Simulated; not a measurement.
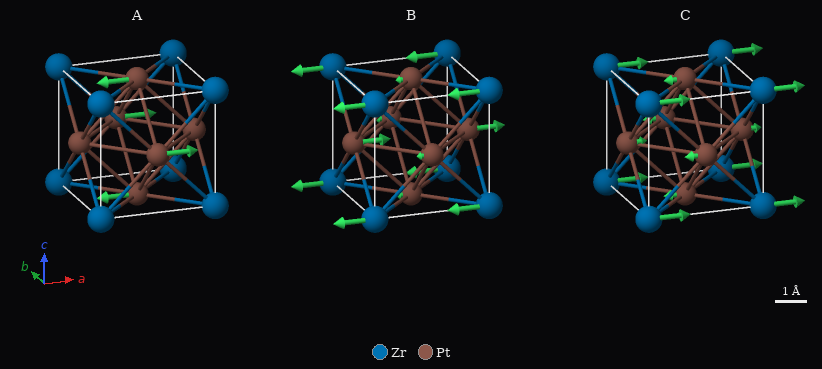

Three optical modes of crystalline ZrPt$_{3}$ relaxed at 6 GPa at the zone centre, in no order (one member of each degenerate set). The green arrows give the relative displacements of the atoms. Style: ball-and-stick. Shown: the cell of the calculation, from a free direction.

Theory: DFT LDA, scalar-relativistic, plane waves, PAW. (plane-wave cutoff 420 eV; k-point mesh 10 × 10 × 10; occupations fermi dirac; smearing width 0.15 eV; target pressure 6 GPa; no spin polarisation)

The frequencies depend somewhat on the k-mesh and the smearing.

### Order them from the lowest to the highest frequency (imaginary ones first).

A (126 cm⁻¹), B (152 cm⁻¹), C (194 cm⁻¹). A, T₂u: The Zr atoms stay at rest; all motion is along a; atoms of one kind move against one another, with no net shift of their sublattice. B, T₁u: All motion is along a; the kinetic energy is shared as Pt 66 %, Zr 34 %. C, T₁u: All motion is along a; the kinetic energy is shared as Zr 52 %, Pt 48 %. The crystal is metallic in this run.

Run time: the LDA phonon run behind this took 3.2 min on one thread of Arm Neoverse V2, with a peak memory of 1.7 GiB. Command: `dft run input.yaml --threads 1 --pin off --max-ram 3072MiB --backend cpu --events-out ev --progress --plain --runs-dir out`. The host was shared with other jobs. The program was a development build.
